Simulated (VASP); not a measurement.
```yaml
crystal:
  lattice:
    - [0.00000, -2.77764, -2.77764]
    - [0.00000, 2.77764, -2.77764]
    - [5.22489, 0.00000, 0.00000]
  atoms:
    - { symbol: Cd, position: [0.50000, 0.50000, 0.52724] }
    - { symbol: Cd, position: [0.00000, 0.00000, 0.02724] }
    - { symbol: S, position: [0.50000, 0.50000, 0.97276] }
    - { symbol: S, position: [0.00000, 0.00000, 0.47276] }
```

Space group I4mm; a structure from a database of computed crystals, not necessarily the ambient phase; changed on purpose from its base cell (strained and moved within a subgroup); not relaxed (largest force 1.8 eV/Å); computed pressure about 3 GPa in this cell.

Computed with VASP 6.6.1, Kohn-Sham DFT of a periodic cell, PBEsol, VASP PAW PBE potentials, recommended.

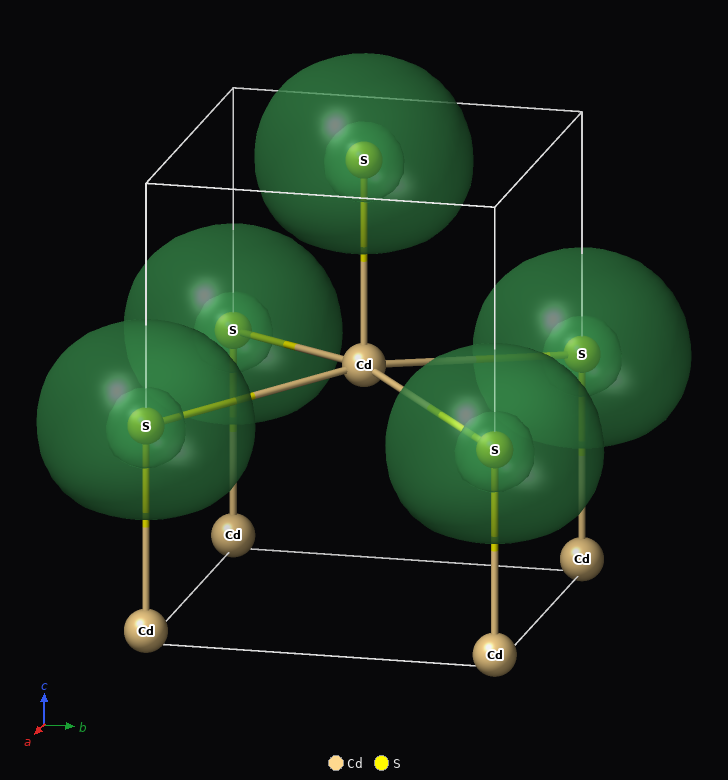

CdS. Isosurface of the ELF at 0.7 (green), seen slightly off an axis. Core shells and regions of very low density are left out. Sticks mark near contacts.

Core electrons are frozen (PAW), and the valence fields are smoothed inside the atomic spheres.

Question: Where are the electrons localised?

Answer: At this value the surface marks out two regions wrapped around S (the valence shell of each), counted in one cell of 4 atoms. Any copies at cell faces, edges or corners count once.

Values along some short contacts:
Cd–S (2.33 Å): the ELF peaks at about 0.85 in the valence shell of S, 0.8 Å from its nucleus, and is about 0.35 at the midpoint.

Cost: the PBEsol single point behind this (2 atoms in its input) took 77 s (wall time) on one MPI rank of Intel Xeon Platinum 8259CL (Skylake/Cascade Lake). Command: `mpirun -np 1 vasp_std > vasp.out`. The host was shared with other jobs, which can slow a run.
